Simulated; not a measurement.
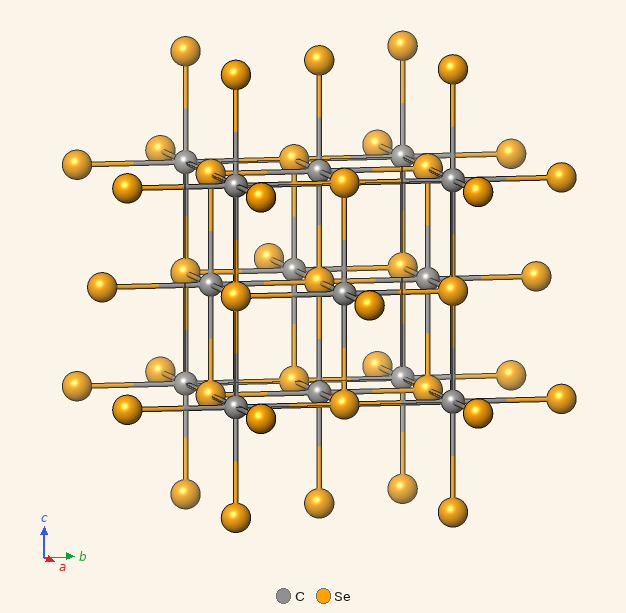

We look at a ball-and-stick model of the crystal slightly off an axis. The conventional unit cell is outlined; an atom on or near a face, edge or corner is repeated at each equivalent position. A few atoms beyond the faces are included.

CSe, space group Fm-3m (No. 225), a = 5.17 Å, b = 5.17 Å, c = 5.17 Å, α = 90.00°, β = 90.00°, γ = 90.00°.

Theory: DFT PBE, scalar-relativistic, plane waves, PAW. Numerical settings: a kinetic-energy cutoff of 420 eV, k-points about 0.15 Å⁻¹ apart, Gaussian smearing of 0.1 eV, no spin polarisation.

Classify it as metallic or gapped, with the value.

Answer. No gap: in this calculation bands cross the Fermi level.

How far is the cell from zero pressure?

Answer. The computed pressure is -17.7 GPa (stretched: it would shrink).

The structure was taken from a structure as deposited in the Crystallography Open Database, with elements exchanged, so it need not be a known form of the compound. The cell was then strained or its atoms displaced on purpose. It went into a calculation with the program.

At this level of theory the cell isn't at rest (stretched, at -18 GPa), so its distances can differ from those at equilibrium, the more so the softer the solid.

Cost: the PBE single point behind this (2 atoms in its input) needed 7.9 s of wall time on one thread (processor not recorded). Command: `dft run input.yaml --threads 1 --pin off --max-ram 1331MiB --backend cpu --events-out ev --progress --plain --runs-dir out`. The program was a development build.
